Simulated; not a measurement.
SiNi2 (6 atoms in the cell), run with an electronic-structure code.

```
crystal:
  lattice:
    - [3.8684636537, 0.0, 0.0]
    - [-1.9342318269, 3.3501877978, 0.0]
    - [0.0, 0.0, 4.9169852589]
  atoms:
    - { symbol: Si, position: [0.3333333333, 0.6666666667, 0.75] }
    - { symbol: Si, position: [0.6666666667, 0.3333333333, 0.25] }
    - { symbol: Ni, position: [0.0, 0.0, 0.0] }
    - { symbol: Ni, position: [0.0, 0.0, 0.5] }
    - { symbol: Ni, position: [0.3333333333, 0.6666666667, 0.25] }
    - { symbol: Ni, position: [0.6666666667, 0.3333333333, 0.75] }
basis:
  ecutwfc: 420
kpoints:
  mp_grid: { grid: [1, 1, 1] }
hamiltonian:
  xc: pbesol
scf:
  occupations: { method: gaussian, width: 0.15 }
  max_iter: 100
output:
  forces: true
  eigenvalues: true
  stress: true
```

Run as:
```bash
dft run input.yaml --threads 1 --pin off --max-ram 2560MiB --backend cpu --events-out ev --progress --plain --runs-dir out
```

Q: What does the convergence history look like?

A: Converged, in 10 iterations. The residual falls at every step. The input holds a fault (one k-point for a small cell). The SCF closed all the same, which doesn't make the results meaningful for the real system.

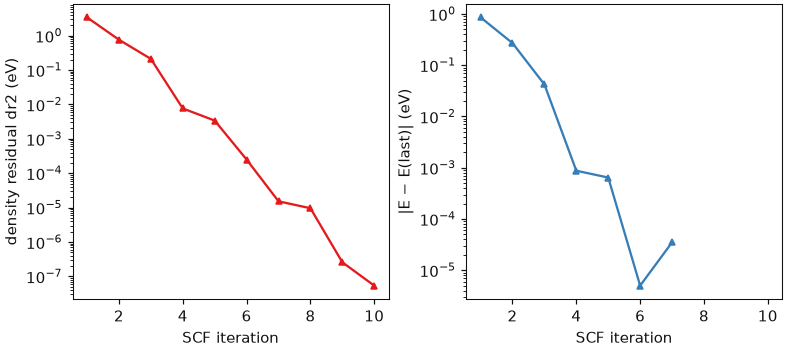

SCF iterations of a calculation: density residual dr2, distance of the Harris–Foulkes energy from its last value. Energy differences below 3 × 10⁻⁶ eV aren't drawn. The starting density is a sum of atomic densities corrected by a trained network.

Cost: the run behind this (6 atoms in its input) took 0.66 s on one thread of Arm Neoverse V2, with a peak memory of 0.26 GiB. The host was shared, so the time is rough. The program was a development build.
